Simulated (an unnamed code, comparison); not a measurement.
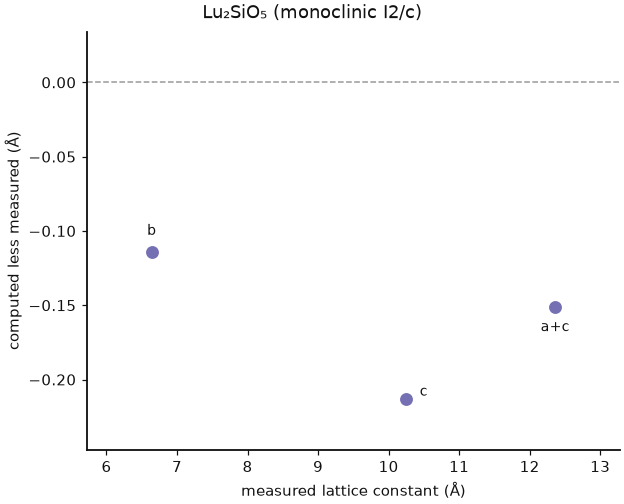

Computed with the unnamed code: density functional and related methods for the ideal system with static nuclei, beside a published experiment.

| setting | value |
| --- | --- |
| method | LDA |
| wave cutoff | 420 eV |
| k mesh | 4x4x4 |

Figure. Comparison of calculated and measured values of the lattice constant for Lu₂SiO₅ (monoclinic I2/c), space group C2/c (No. 15). The deviations are plotted against the measured values.

The measurement: X-ray diffraction; bulk crystal.

The mean deviation, computed less measured, is −0.16 Å and the mean absolute deviation 0.16 Å; every computed value is too low. The largest miss is that of c: 10.03 computed against 10.25 Å measured. The values, computed (measured): a+c 12.21 (12.36); b 6.53 (6.64); c 10.03 (10.25).

Keep in mind: measured value quoted from an earlier experiment; about the measurement of a+c: Literature experimental value quoted for comparison; a second experiment gives 12.363; same length: the I2/c a axis is the vector a+c of the standard C2/c cell; about the measurement of b: Literature experimental value quoted for comparison; a second experiment gives 6.647; same quantity: the unique axis b is common to both settings; about the measurement of c: Literature experimental value quoted for comparison; a second experiment gives 10.255; same quantity: the c axis is common to the I2/c and C2/c settings.

Notes kept with the whole set of runs made for this paper; some concern runs or levels that aren't shown here:
- Cells, moduli and phonons were computed without spin-orbit coupling.

Cost: 6 of the runs behind this (unnamed code; inputs of 32 atoms) needed 8.8 s to 3.5 min of wall time each (median 3.3 min), on 8 threads of Intel Xeon 6975P-C (Granite Rapids). For example: LDA cell relaxation, 3.3 min. Launch command: `dft run input.yaml --threads 8 --pin off --max-ram 22528MiB --backend cpu --events-out ev --progress --plain --runs-dir out`. The hosts were shared, so the times are rough. The unnamed code was a development build.
